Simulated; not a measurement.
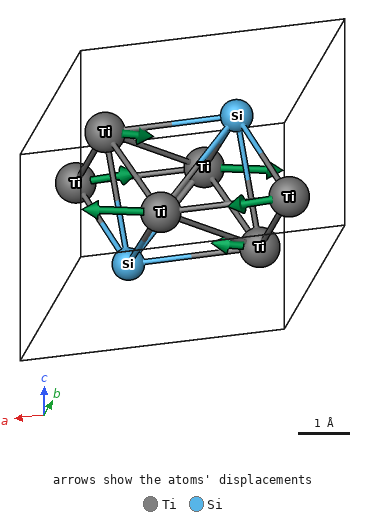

The lowest optical mode of crystalline Ti3Si, space group P6₃/mmc (No. 194), at the zone centre. The green arrows give the relative displacements of the atoms. A ball-and-stick model of the cell of the calculation, seen from a free direction.

Computed with DFT LDA, scalar-relativistic, plane waves, PAW.

The input:
```yaml
crystal:
  lattice:
    - [5.5158334964, 0.0, 0.0]
    - [-2.7579167482, 4.776851931, 0.0]
    - [0.0, 0.0, 4.4524528792]
  atoms:
    - { symbol: Ti, position: [0.3427272438, 0.1713636219, 0.75] }
    - { symbol: Ti, position: [0.8286363781, 0.1713636219, 0.75] }
    - { symbol: Ti, position: [0.8286363781, 0.6572727562, 0.75] }
    - { symbol: Ti, position: [0.6572727562, 0.8286363781, 0.25] }
    - { symbol: Ti, position: [0.1713636219, 0.8286363781, 0.25] }
    - { symbol: Ti, position: [0.1713636219, 0.3427272438, 0.25] }
    - { symbol: Si, position: [0.3333333333, 0.6666666667, 0.75] }
    - { symbol: Si, position: [0.6666666667, 0.3333333333, 0.25] }
basis:
  ecutwfc: 420
kpoints:
  mp_grid: { grid: [6, 6, 8] }
hamiltonian:
  xc: lda
scf:
  occupations: { method: fermi_dirac, width: 0.15 }
output:
  eigenvalues: true
phonons:
  method: dfpt
  eigenvectors: true
```

Run as
```bash
dft run input.yaml --threads 2 --pin off --max-ram 6144MiB --backend cpu --events-out ev --progress --plain --runs-dir out
```

The frequencies depend somewhat on the k-mesh and the smearing.

Question: Is the structure stable against all modes at this point?

Answer: Yes: this softest mode has a real frequency, and so have all others here. That speaks for this wave vector alone: the rest of the zone isn't judged here. This is the E₂g mode (doubly degenerate; one member of the set is drawn) at 77 cm⁻¹, the lowest optical level, Raman-active by symmetry. The Si atoms hardly move; atoms of one kind move against one another, with no net shift of their sublattice.

A run of the LDA phonon calculation behind this took 3.3 min of wall time on 2 threads of Arm Neoverse V1, with a peak memory of 2.2 GiB. The host was shared, so the time is rough. The program was a development build.
